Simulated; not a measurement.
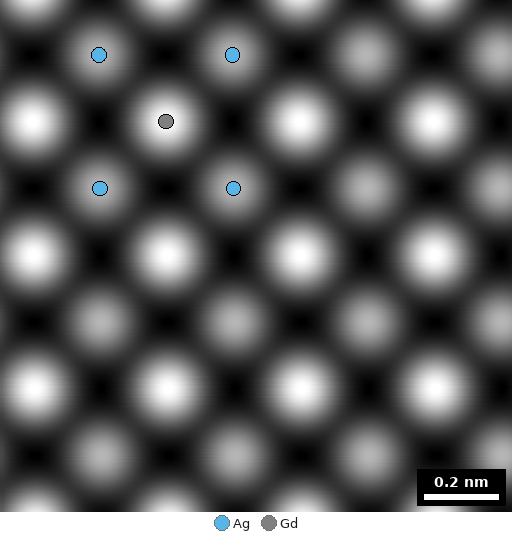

Dark-field STEM-like image of GdAg (Pm-3m, No. 221) along [001]. The image is simulated as a sum over atoms of Z^1.7, blurred by a 1.30 Å probe (no channelling). The probe carries 15 % of its weight in a tail 2.5 times as wide. The display is stretched by a gamma of 0.65; percentages refer to the linear signal. A slight drift was added. Model: the input geometry of an electronic-structure calculation (not necessarily at equilibrium).

Coloured dots in one corner mark the columns of the model.

### Interpret the image.

The columns repeat on a square net with a repeat of 3.65 Å (plane group p4mm). The brightest columns hold 1 Gd per repeat; in falling brightness follow 1 Ag (about 60 %). Brightness is counted from the darkest point of the image. The closest visible columns (Ag and Gd) are 2.58 Å apart in projection. Along the beam the structure repeats every 3.65 Å (by the cell; the image doesn't show it).

```
column  atoms along the beam per repeat  peak brightness
    Gd                             1 Gd            100 %
    Ag                             1 Ag             60 %
```

Time and hardware: the calculation behind this (2 atoms in its input) needed 12 s of wall time on 2 threads (processor not recorded). The program was a development build.
